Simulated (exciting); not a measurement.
**Energy of Ca along an even scaling of the cell**

System: Ca (1 atom in the cell).
Method: Kohn-Sham DFT of a periodic cell, PBEsol, all-electron LAPW+lo, shipped species files, no spin polarisation (exciting sodium).

The 7 runs differ only in the geometry, by an even scaling of the cell at fixed fractional positions. The structure derives from a Materials Project entry.

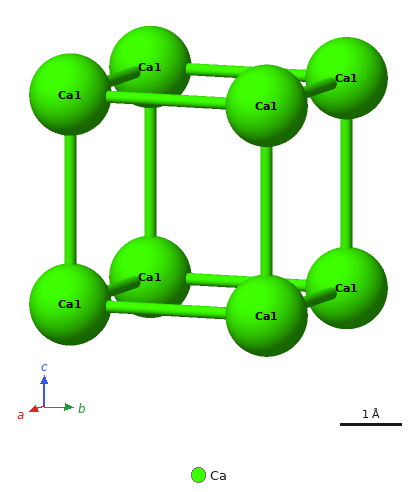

Figure 1. The structure of run 4 (ball-and-stick view of the cell of the calculation, seen slightly off an axis; atoms are numbered from 1 in the order of the input). An atom can appear more than once, as a periodic image.

**Input of run 4**
```
<input>
  <title>Ca</title>
  <structure speciespath="./" tshift="false">
    <crystal scale="1">
      <basevect>6.592605025539 0.000000000000 0.000000000000</basevect>
      <basevect>0.000000000000 6.592605025539 0.000000000000</basevect>
      <basevect>0.000000000000 0.000000000000 6.592605025539</basevect>
    </crystal>
    <species speciesfile="Ca.xml" rmt="2.2">
      <atom coord="0.000000000000 0.000000000000 0.000000000000"/>
    </species>
  </structure>
  <groundstate do="fromscratch" ngridk="8 8 8" rgkmax="8.5" gmaxvr="14" lmaxapw="10" lmaxmat="10" lmaxvr="8" xctype="GGA_PBE_SOL" stype="Fermi Dirac" swidth="0.00183747" nempty="8" ValenceRelativity="iora*" epsengy="1e-05" epspot="1e-05" maxscl="60" tforce="true" outputlevel="normal"/>
  <properties>
    <chargedensityplot>
      <plot3d>
        <box grid="18 18 18">
          <origin coord="0 0 0"/>
          <point coord="1 0 0"/>
          <point coord="0 1 0"/>
          <point coord="0 0 1"/>
        </box>
      </plot3d>
    </chargedensityplot>
    <elfplot>
      <plot3d>
        <box grid="18 18 18">
          <origin coord="0 0 0"/>
          <point coord="1 0 0"/>
          <point coord="0 1 0"/>
          <point coord="0 0 1"/>
        </box>
      </plot3d>
    </elfplot>
    <exccplot>
      <plot3d>
        <box grid="18 18 18">
          <origin coord="0 0 0"/>
          <point coord="1 0 0"/>
          <point coord="0 1 0"/>
          <point coord="0 0 1"/>
        </box>
      </plot3d>
    </exccplot>
  </properties>
</input>
```

Command:
```bash
OMP_NUM_THREADS=1 exciting_smp
```

Lattice vectors (Å) and fractional positions of run 4:
```
   3.488656    0.000000    0.000000
   0.000000    3.488656    0.000000
   0.000000    0.000000    3.488656
Ca  0.000000  0.000000  0.000000
```

Run 2 has the same physical settings and fractional positions; its lattice vectors (Å) are:
```
   3.441507    0.000000    0.000000
   0.000000    3.441507    0.000000
   0.000000    0.000000    3.441507
```

**Results, with one run withheld**

```csv
run,volume per atom (Å³),"free energy per atom, from the lowest run given (meV)"
1,39.912,2.70
2,40.761,?
3,41.610,0.00
4,42.459,0.20
5,43.309,1.62
6,44.158,3.82
7,45.007,7.08
```

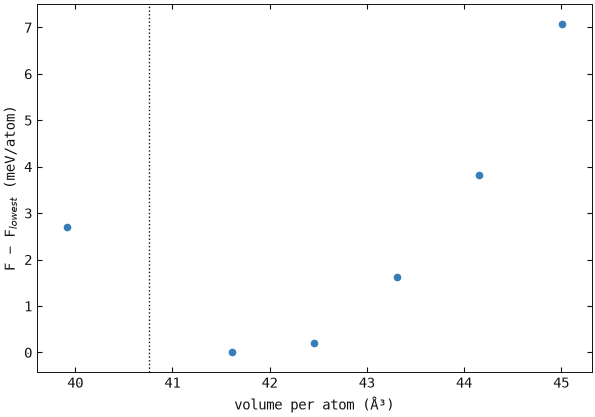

Figure 2. Free energy per atom of the runs given; the dotted line marks run 2.

Estimate the energy of run 2 from the others.

A cubic polynomial in V^(−2/3) (the Birch–Murnaghan form), fitted to the 6 runs given, misses them by at most 0.06 meV per atom. With x = V^(−2/3) − 0.08187 Å⁻², it reads F = 0.50765 − 990.07 x + 4.4665e+05 x² − 7.2722e+06 x³ (meV per atom). At run 2 it gives 0.78 meV per atom, and the run itself gives 0.80. The fit has its minimum at 41.812 Å³ per atom, where V d²F/dV² gives 9.9 GPa: the bulk modulus at this level, since symmetry fixes the shape and the positions.

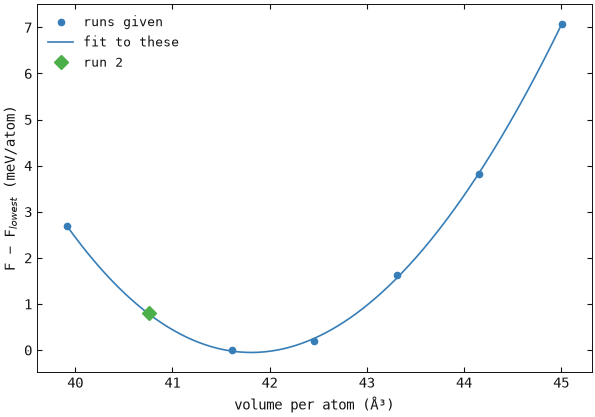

Figure 3. The fit and the withheld run.

**Some lines of the output (run 2)**
```
[...]
 Absolute change in total energy   (target) :  0.419727E-03  ( 0.100000E-04)
 Total energy                               :      -679.53497235
 Fermi energy                               :         0.12195404
 DOS at Fermi energy (states/Ha/cell)       :        29.18122644
 Absolute change in total energy   (target) :  0.785645E-04  ( 0.100000E-04)
 Total energy                               :      -679.53497158
 DOS at Fermi energy (states/Ha/cell)       :        29.18117612
 Absolute change in total energy   (target) :  0.767055E-06  ( 0.100000E-04)
 Total energy                               :      -679.53497272
 Fermi energy                               :         0.12195405
 DOS at Fermi energy (states/Ha/cell)       :        29.18121722
 Absolute change in total energy   (target) :  0.114204E-05  ( 0.100000E-04)
 Total energy                               :      -679.53497219
 DOS at Fermi energy (states/Ha/cell)       :        29.18122005
```

Wall-clock times: PBEsol equation of state (6 runs), 27 to 32 s each; PBEsol single point, 37 s. They ran on one thread of Arm Neoverse V2. The times give a sense of scale, and aren't a controlled comparison. The hosts were shared with other jobs.
